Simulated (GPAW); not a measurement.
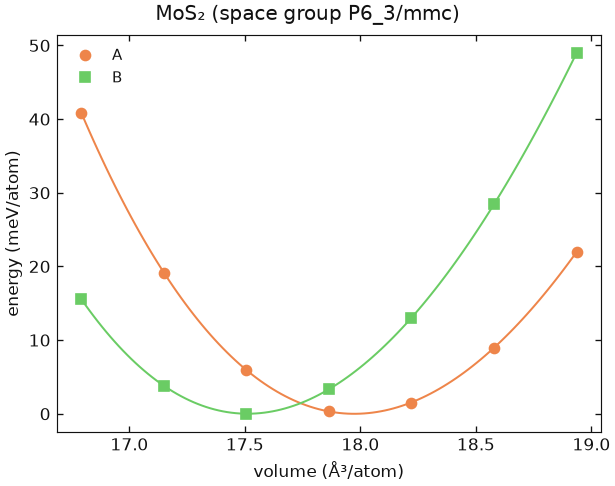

Plotted: energy against volume, with one curve for each functional, for MoS₂ (space group P6_3/mmc). The labels are replaced by letters. In alphabetical order the cases are: PBEsol; r2SCAN.

How it was computed, with GPAW 26.7.0: PAW DFT in plane waves, on a grid or in atomic orbitals, no spin polarisation; energies at scaled volumes of the given cell, shape and fractions fixed, counted from the fit's minimum, third-order Birch-Murnaghan fit. All runs: no spin polarisation.

```json
{"setting": "occupations", "value": "Fermi–Dirac"}
{"setting": "smearing width", "value": "0.05 eV"}
{"setting": "wave cutoff", "value": "600 eV"}
```

Which letter stands for which functional?

Answer. A: r2SCAN; B: PBEsol.

Keep in mind: the atomic fractions, and in a volume scan the shape, are frozen while scaling, which makes layered, chain and framework solids too stiff.

Wall time of the runs with 6 atoms in the input: PBEsol equation of state, 3.9 min on 4 MPI ranks of Arm Neoverse V1; r2SCAN equation of state, 5.6 min on 4 MPI ranks of AMD EPYC 7R43 (Zen 3). This isn't a like-for-like benchmark. The hosts were shared with other jobs.
